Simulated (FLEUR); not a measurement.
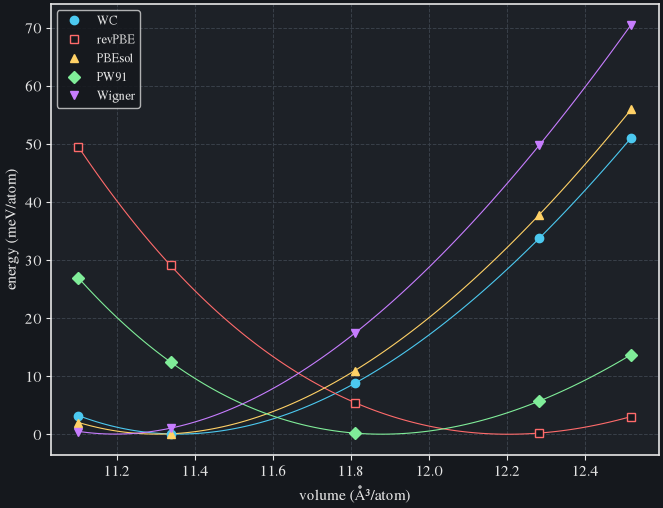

The figure shows the energy against volume, with one curve for each functional, for Cu (space group Fm-3m).

Method: all-electron LAPW DFT, no spin polarisation; energies at scaled volumes of the given cell, shape and fractions fixed, counted from the fit's minimum, third-order Birch-Murnaghan fit (FLEUR MaX-R8.1 (later development tree)). All runs: no spin polarisation.

- k mesh: 13×13×13
- occupations: Fermi–Dirac
- smearing width: 0.05 eV
- potentials: all electron

Tabulate the plotted points.

WC:
```
volume (Å³/atom)  energy (meV/atom)
           11.10               3.18
           11.34               0.02
           11.81               8.76
           12.28              33.72
           12.52              51.07
```

revPBE:
```
volume (Å³/atom)  energy (meV/atom)
           11.10              49.45
           11.34              29.11
           11.81               5.40
           12.28               0.25
           12.52               3.03
```

PBEsol:
```
volume (Å³/atom)  energy (meV/atom)
           11.10               2.01
           11.34               0.05
           11.81              10.95
           12.28              37.75
           12.52              55.94
```

PW91:
```
volume (Å³/atom)  energy (meV/atom)
           11.10              26.91
           11.34              12.47
           11.81               0.14
           12.28               5.74
           12.52              13.67
```

Wigner:
```
volume (Å³/atom)  energy (meV/atom)
           11.10               0.45
           11.34               1.07
           11.81              17.34
           12.28              49.77
           12.52              70.51
```
